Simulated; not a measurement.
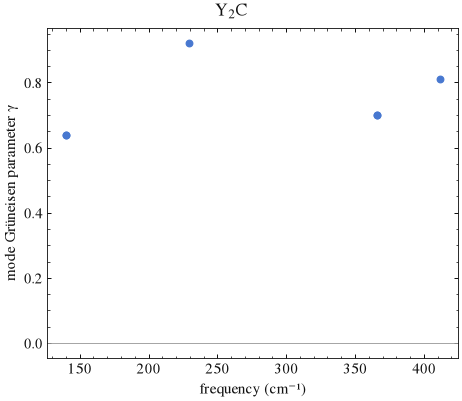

The picture above shows the mode Grüneisen parameters against frequency for Y₂C, space group R-3m (No. 166).

Starting cell:
```yaml
crystal:
  lattice:
    - [1.76574, 1.01945, 6.01979]
    - [-1.76574, 1.01945, 6.01979]
    - [0.00000, -2.03891, 6.01979]
  atoms:
    - { symbol: Y, position: [0.26002, 0.26002, 0.26002] }
    - { symbol: Y, position: [0.73998, 0.73998, 0.73998] }
    - { symbol: C, position: [0.00000, 0.00000, 0.00000] }
```

Method: mode Grüneisen parameters, minus d ln(frequency) over d ln(volume), from cells at 0.98 and 1.02 times the rest volume with shape and atoms relaxed, modes matched by rank; plane waves with PAW datasets, Γ-centred k mesh. Level: LDA, no spin polarisation.

wave cutoff 420 eV; k mesh 12×12×12; occupations Fermi–Dirac; smearing width 0.15 eV; phonon method linear response; q mesh 1×1×1.

### What range do the mode Grüneisen parameters cover, and does any mode soften under pressure?

They run from 0.64 to 0.92; none is negative, so every mode shown stiffens under compression.

Keep in mind: metal sensitive to the k mesh.

Wall times: LDA cell relaxation (3 atoms), 19 s; LDA fixed-volume relaxation (2 runs, 3 atoms), 62 to 63 s each; LDA phonon run (3 runs), 2.4 to 7.4 min each. They ran on one thread of AMD EPYC 9R45 (Zen 5) or Arm Neoverse V1. The times give a sense of scale, and aren't a controlled comparison. The hosts were shared, so the times are rough. The program was a development build.
